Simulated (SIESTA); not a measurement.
**TiPd: 7 runs along one coordinate**

System: TiPd (P2₁/m, 4 atoms in the cell).
Method: Kohn-Sham DFT of a periodic cell, PBEsol, PseudoDojo 0.4 standard, converted to PSML, no spin polarisation (SIESTA 5.4.2).

The 7 runs differ only in the geometry, by an even scaling of the cell at fixed fractional positions. The structure derives from a Materials Project entry.

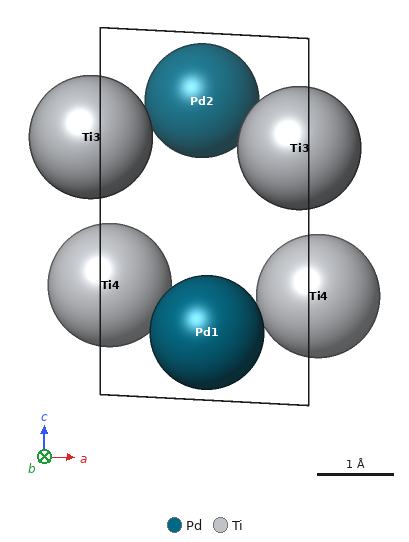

Figure 1. The structure of run 4 (spheres-only view of the cell of the calculation, along the b axis; atoms are numbered from 1 in the order of the input). An atom can appear more than once, as a periodic image.

## Input of run 4
```
SystemName                      TiPd
SystemLabel                     TiPd
NumberOfSpecies                 2
NumberOfAtoms                   4
%block ChemicalSpeciesLabel
  1  46 Pd
  2  22 Ti
%endblock ChemicalSpeciesLabel

LatticeConstant                 1.0 Ang
%block LatticeVectors
     2.7807849815     0.0000000000     0.0000000000
     0.0000000000     4.5575865100     0.0000000000
    -0.2583873821     0.0000000000     4.8843053403
%endblock LatticeVectors
AtomicCoordinatesFormat         Fractional
%block AtomicCoordinatesAndAtomicSpecies
     0.5118035800     0.2500000000     0.1844605200  1  Pd
     0.4881964200     0.7500000000     0.8155394800  1  Pd
     0.9547891200     0.2500000000     0.7003274900  2  Ti
     0.0452108800     0.7500000000     0.2996725100  2  Ti
%endblock AtomicCoordinatesAndAtomicSpecies

%block kgrid.MonkhorstPack
   10   0   0  0.0
    0   6   0  0.0
    0   0   6  0.0
%endblock kgrid.MonkhorstPack
XC.Functional                   GGA
XC.Authors                      PBEsol
PAO.BasisSize                   DZP
PAO.EnergyShift                 0.003 Ry
Mesh.Cutoff                     800 Ry
OccupationFunction              FD
ElectronicTemperature           0.05 eV
MaxSCFIterations                120
SCF.MustConverge                false
SCF.Mixer.Method                Pulay
SCF.Mixer.Weight                0.25
SCF.Mixer.History               8
SCF.DM.Tolerance                5.0e-05
SCF.H.Tolerance                 1.0e-03 eV
WriteForces                     true
Charge.Mulliken                 end
%block PAO.Basis
  Pd 5
  n=4 0 2
    2.827 0.000
  n=5 0 2
    8.651 0.000
  n=4 1 2
    3.241 0.000
  n=5 1 1
    8.651
  n=4 2 2
    5.842 0.000
  Ti 5
  n=3 0 2
    3.151 0.000
  n=4 0 2
    8.703 0.000
  n=3 1 2
    3.568 0.000
  n=4 1 1
    8.703
  n=3 2 2
    6.267 0.000
%endblock PAO.Basis
```

Command:
```bash
siesta < TiPd.fdf > TiPd.out 2>&1
```

Run 2 differs from it as follows:
```diff
-     2.7807849815     0.0000000000     0.0000000000
-     0.0000000000     4.5575865100     0.0000000000
-    -0.2583873821     0.0000000000     4.8843053403
+     2.7432021990     0.0000000000     0.0000000000
+     0.0000000000     4.4959899523     0.0000000000
+    -0.2548952326     0.0000000000     4.8182931220
```

## Results, with one run withheld

| run | volume per atom (Å³) | free energy per atom, from the lowest run given (meV) | pressure (GPa) |
| --- | --- | --- | --- |
| 1 | 14.547 | 13.38 | 7.57 |
| 2 | 14.856 | ? | ? |
| 3 | 15.166 | 0.00 | −0.45 |
| 4 | 15.476 | 4.25 | −3.83 |
| 5 | 15.785 | 14.47 | −6.71 |
| 6 | 16.095 | 30.03 | −9.36 |
| 7 | 16.404 | 50.48 | −11.75 |

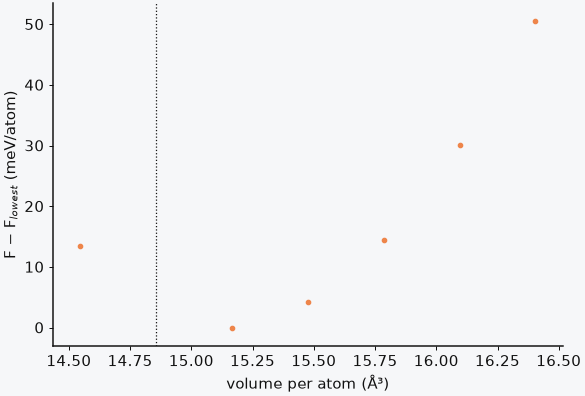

Figure 2. Free energy per atom of the runs given; the dotted line marks run 2.

What should run 2 give?

A cubic polynomial in V^(−2/3) (the Birch–Murnaghan form), fitted to the 6 runs given, misses them by at most 0.07 meV per atom. With x = V^(−2/3) − 0.16045 Å⁻², it reads F = 6.3949 − 4204 x + 6.832e+05 x² + 2.2878e+06 x³ (meV per atom). At run 2 it gives 2.81 meV per atom, and the run itself gives 2.82. The slope of the fit gives a pressure −dF/dV of 3.37 GPa there, and the run prints 3.42 GPa. The fit has its minimum at 15.129 Å³ per atom, where V d²F/dV² gives 177 GPa. Cell shape and fractional positions are held, so this is the stiffness under even scaling; the relaxed bulk modulus wasn't computed.

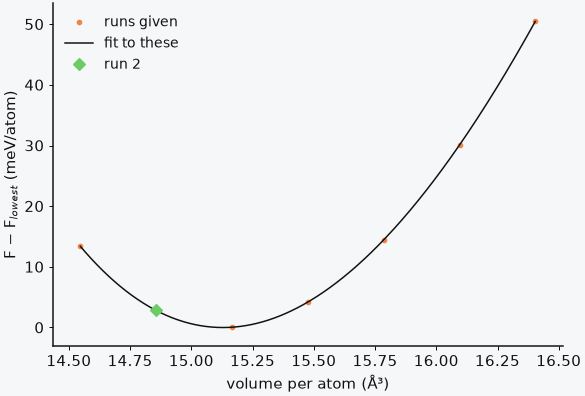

Figure 3. The fit and the withheld run.

## Some lines of the output (run 2)
```
[...]
outcell: Cell volume (Ang**3)        :     59.4260
stepf: Fermi-Dirac step function
siesta: Etot    =    -10562.288771
siesta: FreeEng =    -10562.322689
        iscf     Eharris(eV)        E_KS(eV)     FreeEng(eV)     dDmax    Ef(eV) dHmax(eV)
siesta: E_KS(eV) =           -10567.8633
siesta: E_KS - E_eggbox =    -10567.8633
siesta: Etot    =    -10567.863332
siesta: FreeEng =    -10567.896191
siesta:         Fermi =      -7.009714
siesta: Cell volume =         59.425982 Ang**3
    Orbital volume contribution        =           5.828344 eV
```

Notes: Points of doubt noted for this run: mulliken charges of long orbitals. With a small basis of atomic orbitals these values can differ much from converged plane-wave results.

Cost: 7 timed runs behind this (PBEsol single point; inputs of 4 atoms) took 2.7 to 3 min of wall time each (median 2.9 min), on one thread of Intel Xeon Platinum 8488C (Sapphire Rapids). The hosts were shared with other jobs.
